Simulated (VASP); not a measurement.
System: CdI2-type SiTe₂, space group P-3m1 (No. 164), 3 atoms in the cell, volume scaled by a factor 0.8.

```
Te Si
1.0
     3.52804    0.00000    0.00000
    -1.76402    3.05538    0.00000
     0.00000    0.00000    6.57164
Te Si
2 1
Direct
  0.66667 0.33333 0.22659
  0.33333 0.66667 0.77341
  0.00000 0.00000 0.00000
```

Method: PBE with dDsC dispersion, VASP PAW PBE potentials, release 54 (Te, Si), no spin polarisation, no spin-orbit coupling, 9×9×4 k mesh, 500 eV cutoff, Gaussian smearing of 0.05 eV (VASP).

Predict the main features of the band structure. The path is Γ–M–K–Γ–A–L–H–A|L–M|K–H.

A metal: 2 bands cross the Fermi level along this path. The last band that the electron count would fill rises to 0.25 eV above the Fermi level between Γ and M, leaving holes there, and the next band dips to 0.86 eV below it between L and M, holding electrons: an overlap of 1.11 eV. At K the nearest levels lie 2.46 eV below and 0.15 eV above the Fermi level.

Spin-orbit coupling is left out, which matters for Te. The cell comes from a database of computed structures, and whether it is the stable form of this composition wasn't checked.

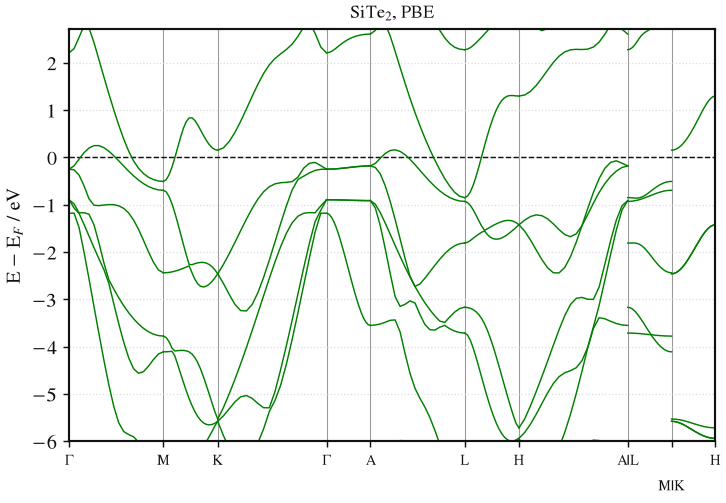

Band structure. Energies are counted from the Fermi level.

The VASP run behind this (3 atoms in its input) took 66 s of wall time on one MPI rank of AMD EPYC 9R45 (Zen 5). The host was shared with other jobs, which can slow a run.
